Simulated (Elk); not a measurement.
Run report: TaN, density-of-states calculation (part 2 of 2)

The same run, continued: TaN (8 atoms in the cell); DFT, LDA (Perdew-Wang), all-electron APW+lo, Dirac cores, scalar-relativistic bands, no spin polarisation (Elk 11.2.3 (patched build)); R·Gmax 7, 7×7×7 k-mesh. The structure derives from an entry of the Crystallography Open Database.

Geometry of the input (Å; fractional positions):
```
-4.4070  2.5444  2.8830
4.4070  -2.5444  2.8830
1.4690  2.5444  -2.8830
Ta 0.0833  0.4167  -0.0000
Ta 0.5833  0.9167  0.0000
Ta 0.5833  0.4167  0.5000
Ta 0.0833  0.9167  0.5000
N  0.0000  0.0000  0.0000
N  0.5000  0.5000  0.0000
N  0.5000  -0.0000  0.5000
N  -0.0000  0.5000  0.5000
```

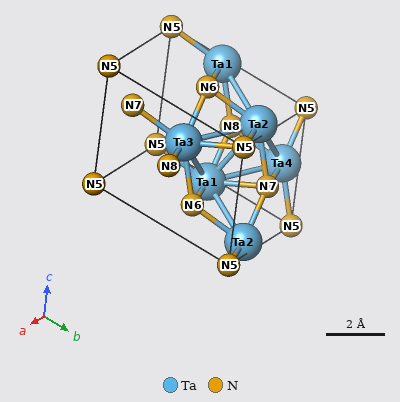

**Figure 1.** The structure (ball-and-stick view of the cell of the calculation, seen slightly off an axis; atoms are numbered from 1 in the order of the input). An atom can appear more than once, as a periodic image.

**INFO.OUT, continued**
```
Charges :
 core                        :    192.0000000
 valence                     :    128.0000000
 interstitial                :    13.12909529
 muffin-tins (core leakage)
  species : 1 (Ta)
   atom 1                    :    70.31345734     (  0.2451473023E-05)
   atom 2                    :    70.31345734     (  0.2451473023E-05)
   atom 3                    :    70.31345734     (  0.2451473023E-05)
   atom 4                    :    70.31345734     (  0.2451473023E-05)
  species : 2 (N)
   atom 1                    :    6.404268832     (  0.1647212671E-05)
   atom 2                    :    6.404268832     (  0.1647212671E-05)
   atom 3                    :    6.404268832     (  0.1647212671E-05)
   atom 4                    :    6.404268832     (  0.1647212671E-05)
 total in muffin-tins        :    306.8709047
 total calculated charge     :    319.9905301
 total charge                :    320.0000000
 error                       :   0.9469883314E-02

┌─────────────────┐
│ Loop number : 2 │
└─────────────────┘

Energies :
 Fermi                       :     0.38119502289250
 sum of occupied eigenvalues :     -38311.008823472
 electron kinetic            :      70297.921385838
 core electron kinetic       :      67917.971682098
 Coulomb                     :     -131727.78689739
 Coulomb potential           :     -106971.20118065
 nuclear-nuclear             :     -6122.0278183121
 electron-nuclear            :     -144366.30749382
 Hartree                     :      18760.548414733
 Madelung                    :     -78242.186307070
 xc potential                :     -1637.7290286616
 exchange                    :     -1226.8867302910
 correlation                 :     -32.117840827046
 electron entropic           :    -0.16914354986023E-04
 total energy                :     -62688.870099589

Charges :
 core                        :    192.0000000
 valence                     :    128.0000000
 interstitial                :    13.14566025
 muffin-tins (core leakage)
  species : 1 (Ta)
   atom 1                    :    70.32638256     (  0.2444497980E-05)
   atom 2                    :    70.32638256     (  0.2444497980E-05)
   atom 3                    :    70.32638256     (  0.2444497980E-05)
   atom 4                    :    70.32638256     (  0.2444497980E-05)
  species : 2 (N)
   atom 1                    :    6.387202379     (  0.1650333865E-05)
   atom 2                    :    6.387202379     (  0.1650333865E-05)
   atom 3                    :    6.387202379     (  0.1650333865E-05)
   atom 4                    :    6.387202379     (  0.1650333865E-05)
 total in muffin-tins        :    306.8543397
 total calculated charge     :    319.9905774
 total charge                :    320.0000000
 error                       :   0.9422623457E-02

RMS change in Kohn-Sham potential (target) :   0.2759908427     (  0.1000000000E-05)
Absolute change in total energy (target)   :    1.488090501     (  0.1000000000E-04)

[... loops left out ...]

┌──────────────────┐
│ Loop number : 17 │
└──────────────────┘

Energies :
 Fermi                       :     0.52602970873302
 sum of occupied eigenvalues :     -38281.453689286
 electron kinetic            :      70323.705699797
 core electron kinetic       :      67921.539656747
 Coulomb                     :     -131749.72918868
 Coulomb potential           :     -106933.58844569
 nuclear-nuclear             :     -6122.0278183121
 electron-nuclear            :     -144448.49728467
 Hartree                     :      18820.795914300
 Madelung                    :     -78282.934965831
 xc potential                :     -1671.5709433896
 exchange                    :     -1227.4250059422
 correlation                 :     -32.116123689502
 electron entropic           :    -0.15943520290177E-04
 total energy                :     -62685.564634456

Charges :
 core                        :    192.0000000
 valence                     :    128.0000000
 interstitial                :    13.49429994
 muffin-tins (core leakage)
  species : 1 (Ta)
   atom 1                    :    70.80020818     (  0.2229123474E-05)
   atom 2                    :    70.80020818     (  0.2229123474E-05)
   atom 3                    :    70.80020818     (  0.2229123474E-05)
   atom 4                    :    70.80020818     (  0.2229123474E-05)
  species : 2 (N)
   atom 1                    :    5.826216835     (  0.1665753767E-05)
   atom 2                    :    5.826216835     (  0.1665753767E-05)
   atom 3                    :    5.826216835     (  0.1665753767E-05)
   atom 4                    :    5.826216835     (  0.1665753767E-05)
 total in muffin-tins        :    306.5057001
 total calculated charge     :    319.9921935
 total charge                :    320.0000000
 error                       :   0.7806487877E-02

RMS change in Kohn-Sham potential (target) :   0.1689921611E-07 (  0.1000000000E-05)
Absolute change in total energy (target)   :   0.5729707482E-05 (  0.1000000000E-04)

Convergence targets achieved

┌──────────────────┐
│ Loop number : 18 │
└──────────────────┘

Energies :
 Fermi                       :     0.52602970409041
 sum of occupied eigenvalues :     -38281.453694307
 electron kinetic            :      70323.705692319
 core electron kinetic       :      67921.539650568
 Coulomb                     :     -131749.72918571
 Coulomb potential           :     -106933.58844388
 nuclear-nuclear             :     -6122.0278183121
 electron-nuclear            :     -144448.49728029
 Hartree                     :      18820.795912889
 Madelung                    :     -78282.934963775
 xc potential                :     -1671.5709427480
 exchange                    :     -1227.4250058947
 correlation                 :     -32.116123689405
 electron entropic           :    -0.15943517457978E-04
 total energy                :     -62685.564638923

Charges :
 core                        :    192.0000000
 valence                     :    128.0000000
 interstitial                :    13.49430007
 muffin-tins (core leakage)
  species : 1 (Ta)
   atom 1                    :    70.80020814     (  0.2229125045E-05)
   atom 2                    :    70.80020814     (  0.2229125045E-05)
   atom 3                    :    70.80020814     (  0.2229125045E-05)
   atom 4                    :    70.80020814     (  0.2229125045E-05)
  species : 2 (N)
   atom 1                    :    5.826216846     (  0.1665754568E-05)
   atom 2                    :    5.826216846     (  0.1665754568E-05)
   atom 3                    :    5.826216846     (  0.1665754568E-05)
   atom 4                    :    5.826216846     (  0.1665754568E-05)
 total in muffin-tins        :    306.5056999
 total calculated charge     :    319.9921935
 total charge                :    320.0000000
 error                       :   0.7806488318E-02

┌──────────────────────────────┐
│ Self-consistent loop stopped │
└──────────────────────────────┘

Wrote STATE.OUT
```

**File EVALCORE.OUT**
```
Species :    1 (Ta), atom :    1
 n =  1, l =  0, k =  1 :   -2469.711958
 n =  2, l =  0, k =  1 :   -423.5224528
 n =  2, l =  1, k =  1 :   -404.8346160
 n =  2, l =  1, k =  2 :   -358.2016839
 n =  3, l =  0, k =  1 :   -96.46420413
 n =  3, l =  1, k =  1 :   -88.14663748
 n =  3, l =  1, k =  2 :   -78.10959071
 n =  3, l =  2, k =  2 :   -64.02723518
 n =  3, l =  2, k =  3 :   -61.83922906
 n =  4, l =  0, k =  1 :   -19.08758870
 n =  4, l =  1, k =  1 :   -15.66038293
 n =  4, l =  1, k =  2 :   -13.34049671
 n =  4, l =  2, k =  2 :   -7.700798918
 n =  4, l =  2, k =  3 :   -7.274582254

Species :    1 (Ta), atom :    2
 n =  1, l =  0, k =  1 :   -2469.711958
 n =  2, l =  0, k =  1 :   -423.5224528
 n =  2, l =  1, k =  1 :   -404.8346160
 n =  2, l =  1, k =  2 :   -358.2016839
 n =  3, l =  0, k =  1 :   -96.46420413
 n =  3, l =  1, k =  1 :   -88.14663748
 n =  3, l =  1, k =  2 :   -78.10959071
 n =  3, l =  2, k =  2 :   -64.02723518
 n =  3, l =  2, k =  3 :   -61.83922906
 n =  4, l =  0, k =  1 :   -19.08758870
 n =  4, l =  1, k =  1 :   -15.66038293
 n =  4, l =  1, k =  2 :   -13.34049671
 n =  4, l =  2, k =  2 :   -7.700798918
 n =  4, l =  2, k =  3 :   -7.274582254

Species :    1 (Ta), atom :    3
 n =  1, l =  0, k =  1 :   -2469.711958
 n =  2, l =  0, k =  1 :   -423.5224528
 n =  2, l =  1, k =  1 :   -404.8346160
 n =  2, l =  1, k =  2 :   -358.2016839
 n =  3, l =  0, k =  1 :   -96.46420413
 n =  3, l =  1, k =  1 :   -88.14663748
 n =  3, l =  1, k =  2 :   -78.10959071
 n =  3, l =  2, k =  2 :   -64.02723518
 n =  3, l =  2, k =  3 :   -61.83922906
 n =  4, l =  0, k =  1 :   -19.08758870
 n =  4, l =  1, k =  1 :   -15.66038293
 n =  4, l =  1, k =  2 :   -13.34049671
 n =  4, l =  2, k =  2 :   -7.700798918
 n =  4, l =  2, k =  3 :   -7.274582254

Species :    1 (Ta), atom :    4
 n =  1, l =  0, k =  1 :   -2469.711958
 n =  2, l =  0, k =  1 :   -423.5224528
 n =  2, l =  1, k =  1 :   -404.8346160
 n =  2, l =  1, k =  2 :   -358.2016839
 n =  3, l =  0, k =  1 :   -96.46420413
 n =  3, l =  1, k =  1 :   -88.14663748
 n =  3, l =  1, k =  2 :   -78.10959071
 n =  3, l =  2, k =  2 :   -64.02723518
 n =  3, l =  2, k =  3 :   -61.83922906
 n =  4, l =  0, k =  1 :   -19.08758870
 n =  4, l =  1, k =  1 :   -15.66038293
 n =  4, l =  1, k =  2 :   -13.34049671
 n =  4, l =  2, k =  2 :   -7.700798918
 n =  4, l =  2, k =  3 :   -7.274582254

Species :    2 (N), atom :    1
 n =  1, l =  0, k =  1 :   -13.23372647

Species :    2 (N), atom :    2
 n =  1, l =  0, k =  1 :   -13.23372647

Species :    2 (N), atom :    3
 n =  1, l =  0, k =  1 :   -13.23372647

Species :    2 (N), atom :    4
 n =  1, l =  0, k =  1 :   -13.23372647
```

**Summary**

| quantity | value |
| --- | --- |
| outcome | converged |
| space group (tolerance 0.01 Å) | P-6m2 (187) |
| total energy | −62685.564639 hartree |
| Fermi energy | 0.526030 hartree |
| hardware | 2 threads of Intel Xeon (Granite Rapids), 32 GiB of memory available, shared host |
| wall time | 4.9 min (CPU time 9.6 min) |
| peak memory | 0.32 GiB |

**Remarks**

Spin–orbit coupling is left out, which matters for Ta.
